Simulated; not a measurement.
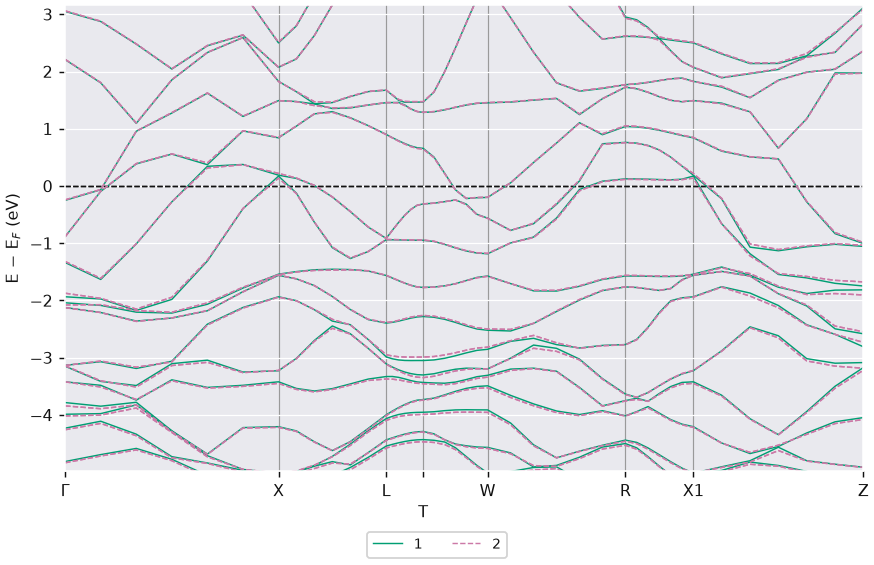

Band structures of NbPd₂, space group Immm, 3 atoms in the primitive cell (a = 4.87 Å, b = 4.87 Å, c = 4.87 Å, α = 146.15°, β = 132.21°, γ = 59.84°), by two methods on the same cell. Each is counted from its own Fermi level.

Which curve is which? The methods: PBEsol, PBEsol+SOC.

1 is PBEsol; 2 is PBEsol+SOC. PBEsol gives a metal and PBEsol+SOC gives a metal. Spin-orbit coupling splits levels that are degenerate without it.

Settings. PBEsol: all-electron LAPW, no spin polarisation, no spin-orbit coupling, 8×8×8 k mesh, Fermi-Dirac smearing of 0.05 eV. PBEsol+SOC: all-electron LAPW, relativistic spinors, spin-orbit coupling, no magnetisation, 8×8×8 k mesh, Fermi-Dirac smearing of 0.05 eV.

In reduced coordinates of the cell that was run, X is (−0.278, 0.278, 0.278), L is (−0.474, 0.474, 0.083), T is (−0.5, 0.5, 0), W is (−0.75, 0.25, 0.25), R is (−0.5, 0, 0.5), X1 is (−0.722, −0.278, 0.722) and Z is (−0.5, −0.5, 0.5). The cell is at −6 GPa in PBEsol and −6 GPa in PBEsol+SOC. The cell comes from a database of computed structures, and whether it is the stable form of this composition wasn't checked.

Wall times with 3 atoms in the input: PBEsol band structure, 27 s; PBEsol band structure with spin-orbit coupling, 5.3 min. They ran on 2 threads of Arm Neoverse V2. The times give a sense of scale, and aren't a controlled comparison. The hosts were shared, and the program was a development build.
